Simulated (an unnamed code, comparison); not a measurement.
System: La₂Rh₃Ge₅ (U2Co3Si5-type orthorhombic), space group Ibam (No. 72).

Method: density functional and related methods for the ideal system with static nuclei, beside a published experiment (unnamed code).

- method: LDA
- wave cutoff: 420 eV
- k mesh: 8x8x8

The measurement: powder XRD; powder.

Describe the result: the comparison of calculated and measured values of the lattice constant. The cases: a; b; c.

The mean deviation, computed less measured, is −0.12 Å and the mean absolute deviation 0.12 Å; every computed value is too low. The largest miss is that of b: 12.01 computed against 12.19 Å measured. The values, computed (measured): a 10.04 (10.15); b 12.01 (12.19); c 5.96 (6.03).

| value | computed lattice constant (Å) | measured |
| --- | --- | --- |
| a | 10.04 | 10.15 |
| b | 12.01 | 12.19 |
| c | 5.96 | 6.03 |

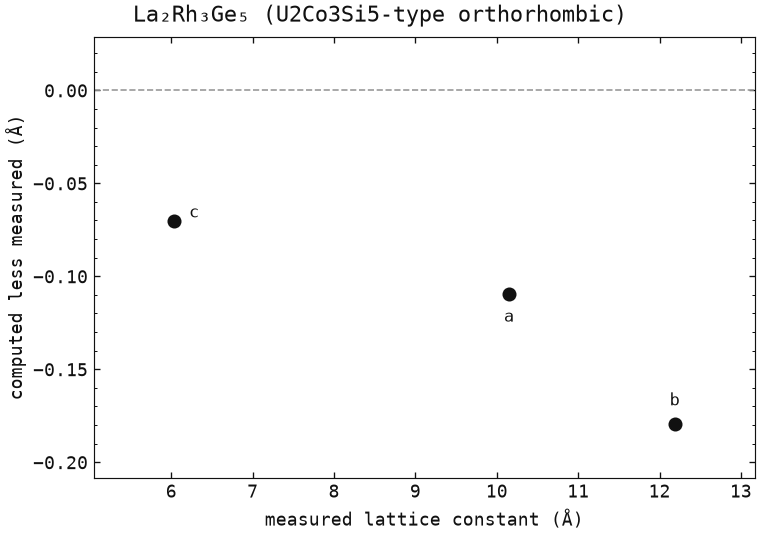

The deviations are plotted against the measured values.

Notes kept with the whole set of runs made for this paper; some concern runs or levels that aren't shown here:
- Cells, moduli and phonons were computed without spin-orbit coupling.
- Plain PBE (with or without D3, U or spin-orbit coupling) is not among the levels shown.
- r2SCAN is not among the levels shown.

Cost: 4 of the runs behind this (unnamed code; inputs of 20 atoms) needed 8.8 s to 14 min of wall time each, on 8 threads of Intel Xeon at 2.5 GHz (Skylake/Cascade Lake) or virtual AMD Turin (Zen 5). Among them: LDA single point, 19 s; LDA cell relaxation, 14 min. The times give a sense of scale, and aren't a controlled comparison. The hosts were shared, so the times are rough. The unnamed code was a development build.
